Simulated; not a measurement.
LaCoO$_{3}$

```yaml
crystal:
  lattice:
    - [5.54877, 0.00000, 0.00000]
    - [-2.77438, 4.80537, 0.00000]
    - [0.00000, 0.00000, 13.27300]
  atoms:
    - { symbol: La, position: [0.66667, 0.33333, 0.08333] }
    - { symbol: La, position: [0.33333, 0.66667, 0.41667] }
    - { symbol: La, position: [0.00000, 0.00000, 0.75000] }
    - { symbol: La, position: [0.00000, 0.00000, 0.25000] }
    - { symbol: La, position: [0.66667, 0.33333, 0.58333] }
    - { symbol: La, position: [0.33333, 0.66667, 0.91667] }
    - { symbol: Co, position: [0.33333, 0.66667, 0.16667] }
    - { symbol: Co, position: [0.00000, 0.00000, 0.50000] }
    - { symbol: Co, position: [0.66667, 0.33333, 0.83333] }
    - { symbol: Co, position: [0.00000, 0.00000, 0.00000] }
    - { symbol: Co, position: [0.66667, 0.33333, 0.33333] }
    - { symbol: Co, position: [0.33333, 0.66667, 0.66667] }
    - { symbol: O, position: [0.43798, 0.43798, 0.25000] }
    - { symbol: O, position: [0.10464, 0.77131, 0.58333] }
    - { symbol: O, position: [0.77131, 0.10464, 0.91667] }
    - { symbol: O, position: [0.00000, 0.56202, 0.25000] }
    - { symbol: O, position: [0.66667, 0.89536, 0.58333] }
    - { symbol: O, position: [0.33333, 0.22869, 0.91667] }
    - { symbol: O, position: [0.56202, 0.00000, 0.25000] }
    - { symbol: O, position: [0.22869, 0.33333, 0.58333] }
    - { symbol: O, position: [0.89536, 0.66667, 0.91667] }
    - { symbol: O, position: [0.22869, 0.89536, 0.08333] }
    - { symbol: O, position: [0.89536, 0.22869, 0.41667] }
    - { symbol: O, position: [0.56202, 0.56202, 0.75000] }
    - { symbol: O, position: [0.66667, 0.77131, 0.08333] }
    - { symbol: O, position: [0.33333, 0.10464, 0.41667] }
    - { symbol: O, position: [0.00000, 0.43798, 0.75000] }
    - { symbol: O, position: [0.10464, 0.33333, 0.08333] }
    - { symbol: O, position: [0.77131, 0.66667, 0.41667] }
    - { symbol: O, position: [0.43798, 0.00000, 0.75000] }
```

Space group R-3c; spin-polarised.

All numbers below come from an electronic-structure code, Kohn-Sham DFT of a periodic cell, RPBE, built-in PAW.

In a PAW calculation such maps are meaningful between the atoms, not at the nuclei.

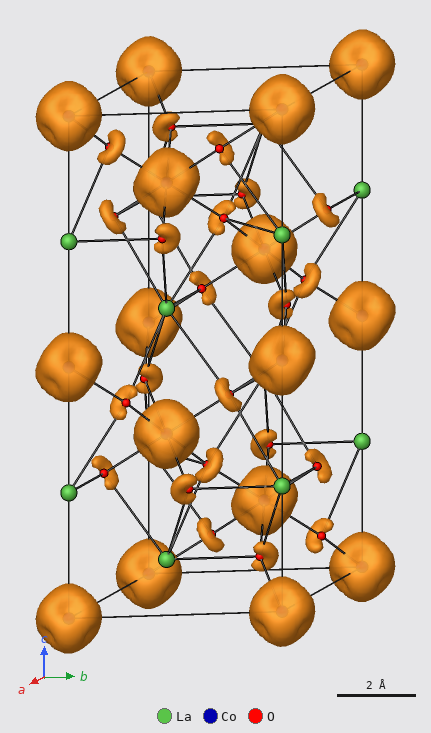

Figure 1. Isosurface of the spin density at +0.08 e/Å³ (orange), seen slightly off an axis. Sticks mark near contacts.

Describe the spin distribution.

The largest spin moments sit on Co: +1.3 μB (×6) in one cell of 30 atoms: parallel moments (a ferromagnetic arrangement) in this solution. The cell of the calculation (10 atoms) carries 3.0 μB of net spin moment.

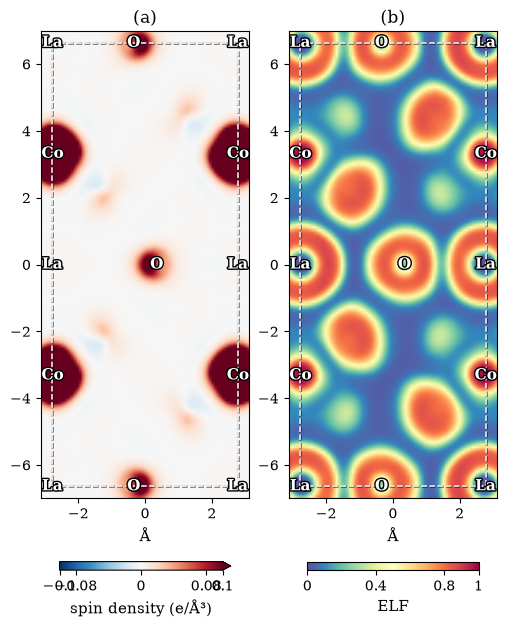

Figure 2. (a) magnetisation density (up minus down); (b) electron localisation function on the (100) plane of the conventional cell.

Describe what can be read from this map.

The section cuts through La, Co and O sites. Atoms just off the plane (O, 0.5 Å away) can leave unmarked features too. La–O (2.43 Å): the ELF is about 0.25 at the midpoint: no shared electron pair shows on this line. The features right at La and Co lie inside the PAW spheres, where the map follows smoothed inner orbitals and isn't to be read closely.

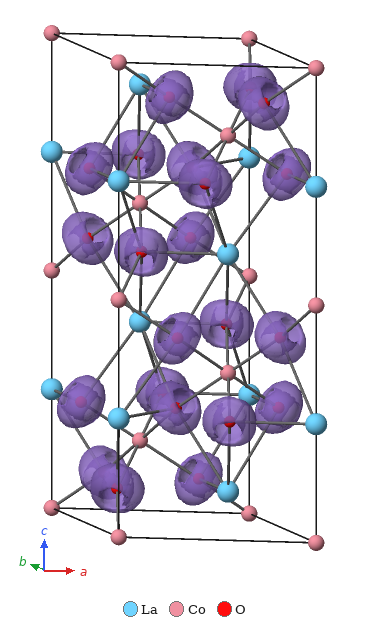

Figure 3. Isosurface of the ELF at 0.8 (purple), seen slightly off an axis. Only the valence region is drawn (cores and ρ < 0.01 e/Å³ removed). Sticks mark near contacts.

Describe the localisation domains.

At this value the surface marks out 18 regions wrapped around O (the valence shell of each), counted in one cell of 30 atoms. Regions shared between cells count once. Along the contacts the grid gives the following. Co–O (1.98 Å): the ELF peaks at about 0.80 in the valence shell of O, 0.6 Å from its nucleus, and is about 0.20 at the midpoint; no shared electron pair shows on this line.

Does the calculation make it a metal, or give it a gap?

It has no gap at the Fermi level in this calculation; for some compounds with open d or f shells that is a failure of the functional, or of the magnetic order tried, and not a property.

The RPBE cell relaxation behind this (10 atoms in its input) took 2.3 min on 4 threads of Intel Xeon at 2.7 GHz, with a peak memory of 0.81 GiB. Launch command: `dft run input.yaml --threads 4 --pin off --max-ram 11264MiB --backend cpu --events-out ev --progress --plain --runs-dir out`. The host was shared with other jobs. The program was a development build.
